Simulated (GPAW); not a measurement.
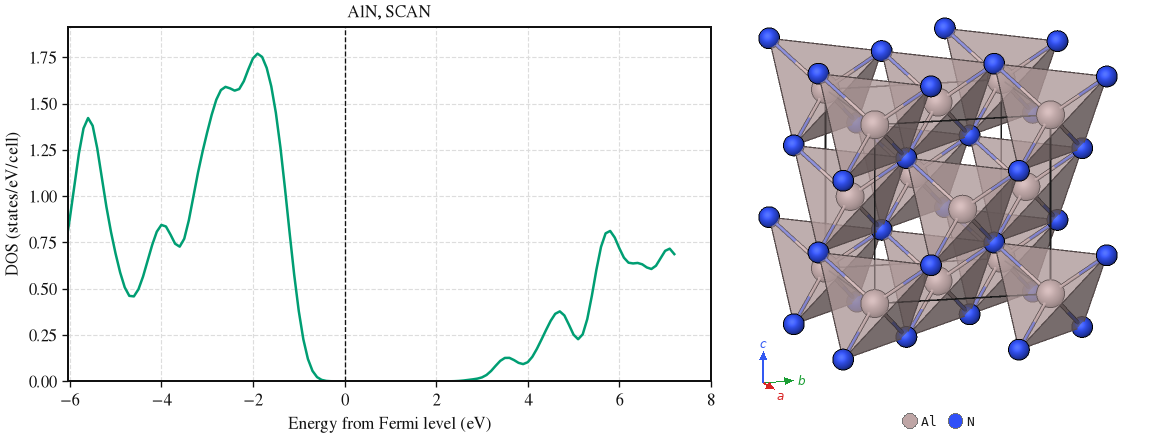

Density of states, beside the structure. Energies are counted from the Fermi level. The DOS curve is built from the levels of the k mesh with Gaussians 0.55 eV wide, which also blur the band edges; ripples of that width can come from the mesh.

Calculation on zincblende AlN, space group F-43m (No. 216), 2 atoms in the primitive cell; cubic a = 4.368 Å.

Computed with GPAW: SCAN, GPAW PAW data sets (gpaw-data 1.2.1), no spin polarisation, no spin-orbit coupling, 10×10×10 k mesh, 800 eV cutoff.

Q: Is there a gap at the Fermi level, and how wide?

A: There is a gap; over the k points computed it is 3.94 eV (indirect; the smallest direct gap on the k mesh is 4.90 eV).

The PAW data sets were made with another functional. LDA, GGA and most meta-GGA functionals understate gaps. The usual form of AlN is wurtzite.

Time and hardware: the SCAN band structure behind this (2 atoms in its input) needed 61 s on one thread of Intel Xeon Platinum 8488C (Sapphire Rapids). The host was shared, so the time is rough.
